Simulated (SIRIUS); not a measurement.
## A series of single points on TiAl

System: TiAl (P4/mmm, 2 atoms in the cell).
Method: Kohn-Sham DFT of a periodic cell, PBEsol, dojo-sr-pbesol-0.4.1-standard, no spin polarisation (SIRIUS 7.10.0).

The 7 runs differ only in the geometry, by an even scaling of the cell at fixed fractional positions. The structure derives from an entry of the Crystallography Open Database.

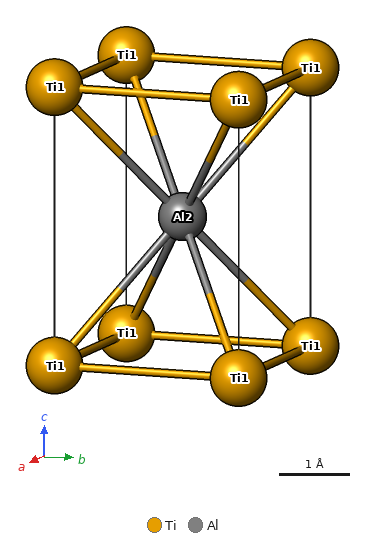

Figure 1. The structure of run 4 (ball-and-stick view of the cell of the calculation, seen slightly off an axis; atoms are numbered from 1 in the order of the input). An atom can appear more than once, as a periodic image.

## Input of run 4
```
{
  "control": {
    "processing_unit": "cpu",
    "verbosity": 2,
    "num_bands_to_print": 14,
    "print_forces": true,
    "print_stress": true
  },
  "parameters": {
    "electronic_structure_method": "pseudopotential",
    "xc_functionals": ["XC_GGA_X_PBE_SOL", "XC_GGA_C_PBE_SOL"],
    "gk_cutoff": 9.2,
    "pw_cutoff": 18.4,
    "ngridk": [9, 9, 7],
    "shiftk": [0, 0, 0],
    "smearing": "fermi_dirac",
    "smearing_width": 0.0018374661,
    "num_bands": 14,
    "num_mag_dims": 0,
    "num_dft_iter": 100,
    "energy_tol": 1e-08,
    "density_tol": 1e-06
  },
  "iterative_solver": {
    "type": "davidson",
    "min_tolerance": 1e-09,
    "tolerance_scale": [0.1, 0.25]
  },
  "mixer": {
    "type": "anderson",
    "beta": 0.7,
    "max_history": 8
  },
  "settings": {
    "tol_ne": 1e-10,
    "pseudo_grid_cutoff": 6.5
  },
  "unit_cell": {
    "lattice_vectors": [
      [1.0, 0.0, 0.0],
      [0.0, 1.0, 0.0],
      [0.0, 0.0, 1.430620660487]
    ],
    "lattice_vectors_scale": 5.3617199334,
    "atom_coordinate_units": "lattice",
    "atom_types": ["Ti", "Al"],
    "atom_files": {
      "Ti": "Ti.json",
      "Al": "Al.json"
    },
    "atoms": {
      "Ti": [
        [0.0, 0.0, 0.0]
      ],
      "Al": [
        [0.5, 0.5, 0.5]
      ]
    }
  }
}
```

Command:
```bash
upf_to_json Ti.upf
upf_to_json Al.upf
OMP_NUM_THREADS=1 sirius.scf --input=sirius.json --output=out.json --task=0
```

Lattice vectors (Å) and fractional positions of run 4:
```
   2.837300    0.000000    0.000000
   0.000000    2.837300    0.000000
   0.000000    0.000000    4.059100
Ti  0.000000  0.000000  0.000000
Al  0.500000  0.500000  0.500000
```

Run 6 has the same physical settings and fractional positions; its lattice vectors (Å) are:
```
   2.874637    0.000000    0.000000
   0.000000    2.874637    0.000000
   0.000000    0.000000    4.112515
```

## Results, with one run withheld

```tsv
run	volume per atom (Å³)	free energy per atom, from the lowest run given (meV)	pressure (GPa)
1	15.358	4.20	3.43
2	15.685	0.00	0.72
3	16.012	1.07	−1.73
4	16.338	6.89	−3.95
5	16.665	17.00	−5.95
6	16.992	?	?
7	17.319	48.50	−9.39
```

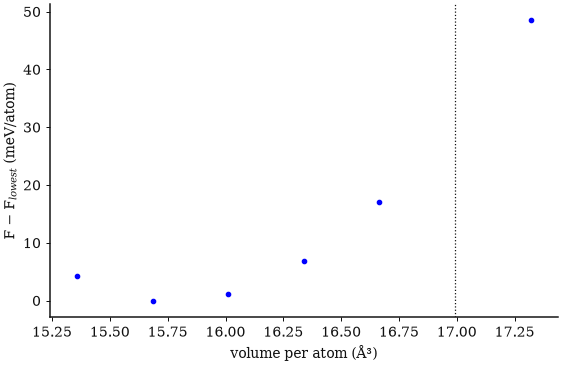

Figure 2. Free energy per atom of the runs given; the dotted line marks run 6.

What should run 6 give?

A cubic polynomial in V^(−2/3) (the Birch–Murnaghan form), fitted to the 6 runs given, misses them by at most 0.01 meV per atom. With x = V^(−2/3) − 0.15614 Å⁻², it reads F = 4.0304 − 3000.2 x + 5.3097e+05 x² − 44203 x³ (meV per atom). At run 6 it gives 31.00 meV per atom, and the run itself gives 31.00. The slope of the fit gives a pressure −dF/dV of −7.75 GPa there, and the run prints −7.76 GPa. The fit has its minimum at 15.778 Å³ per atom, where V d²F/dV² gives 121 GPa. Cell shape and fractional positions are held, so this is the stiffness under even scaling; the relaxed bulk modulus wasn't computed.

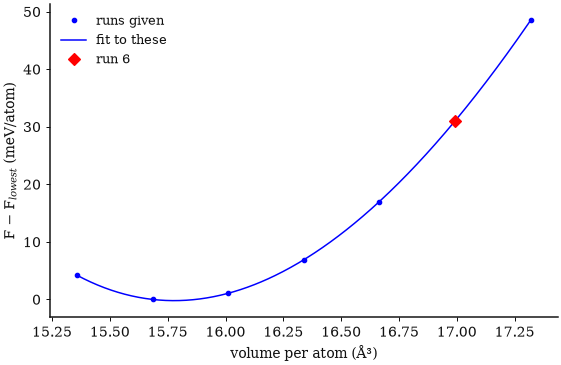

Figure 3. The fit and the withheld run.

## Some lines of the output (run 6)
```
[...]
[find] Total energy                   :     -61.64830916 (Ha),    -123.29661832 (Ry)
[find] Free energy (E-TS)             :     -61.64893504 (Ha),    -123.29787008 (Ry)
[find] Efermi                         :       0.37860686
[find] Total energy                   :     -61.64830920 (Ha),    -123.29661840 (Ry)
[find] Free energy (E-TS)             :     -61.64893508 (Ha),    -123.29787015 (Ry)
[find] Efermi                         :       0.37860387
[find] Total energy                   :     -61.64830924 (Ha),    -123.29661847 (Ry)
[find] Free energy (E-TS)             :     -61.64893509 (Ha),    -123.29787018 (Ry)
[find] Efermi                         :       0.37860092
[find] Total energy                   :     -61.64830925 (Ha),    -123.29661849 (Ry)
[find] Free energy (E-TS)             :     -61.64893509 (Ha),    -123.29787019 (Ry)
[find] Efermi                         :       0.37859856
[find] Total energy                   :     -61.64830924 (Ha),    -123.29661849 (Ry)
[find] Efermi                         :       0.37859931
```

Timing: 7 timed runs behind this (PBEsol single point; inputs of 2 atoms) took 46 to 54 s of wall time each (median 49 s), on one thread of Arm Neoverse V1. The hosts were shared with other jobs, which can slow a run.
